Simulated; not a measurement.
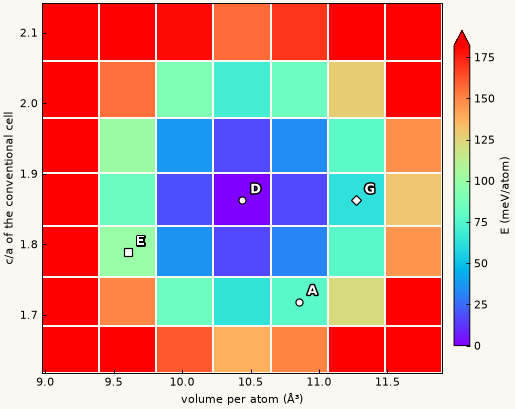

NbN (P6_3/mmc, No. 194; 4 atoms in the cell). The energy is mapped over volume and the cell's shape. First axis: volume per atom. Second axis: c/a of the conventional cell. Nothing is relaxed (symmetry fixes all fractional coordinates). The grid has 7 × 7 points. Points are written as (first, second). All energies are given in meV/atom relative to the lowest grid point. Level of theory: DFT PBEsol, scalar-relativistic, plane waves, PAW. Settings: cutoff 520 eV, k-mesh 18×18×8 in the order of the run's cell vectors, gaussian smearing 0.15 eV, no spin polarisation.

Drawn: one coloured cell a grid point, one colour for all values above the top of the scale, lettered points.

Question: Is A the lowest point of the computed grid?

Answer: No. A lies 78 meV/atom above the lowest grid point, which is at (10.44 Å³, 1.862).

Question: What kind of point is each of A, D, E, G: minimum, saddle, maximum or slope?

Answer: A: on a slope; D: minimum; E: on a slope; G: on a slope. (In these two coordinates alone; a stationary point may lie a little off the grid point.)

PAW datasets: the set soft_1.

The run behind this (4 atoms in its input) needed 10 min (wall time) on 2 threads of Arm Neoverse N1. Launch command: `dft run input.yaml --threads 2 --pin off --max-ram 4096MiB --backend cpu --events-out ev --progress --plain --runs-dir out`. The host was shared, so the time is rough. The program was a development build.
